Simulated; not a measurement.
System: HfS₂, space group P-3m1 (No. 164).

Structure:
```
CELL_PARAMETERS angstrom
3.57413 0.00000 0.00000
-1.78706 3.09529 0.00000
0.00000 0.00000 5.84851
ATOMIC_POSITIONS crystal
Hf 0.00000 0.00000 0.00000
S 0.66667 0.33333 0.75360
S 0.33333 0.66667 0.24640
```

Computed with an electronic-structure code: infrared-active and silent optical phonons at the zone centre of an insulator with atoms at rest in the given cell, intensity summed over the level, zero macroscopic field, imaginary frequencies are negative; PAW. Level: LDA, no spin polarisation.

wave cutoff 420 eV; k mesh 12×12×6; occupations fixed; pressure −1 GPa.

Describe the result: the infrared spectrum of the zone-centre phonons.

The strongest infrared line is at 150.2 cm⁻¹, and no other reaches 6 % of it.

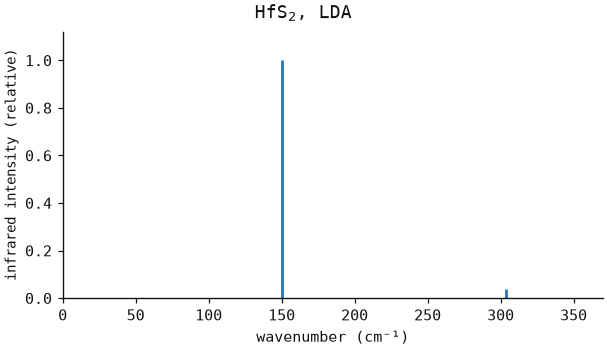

The spectrum is scaled to its strongest line. These are zero-field (TO) frequencies; inactive modes don't show.

The LDA phonon run behind this needed 6.3 min on one thread of Intel Xeon at 2.7 GHz, with a peak memory of 1.6 GiB. The host was shared, so the time is rough. The program was a development build.
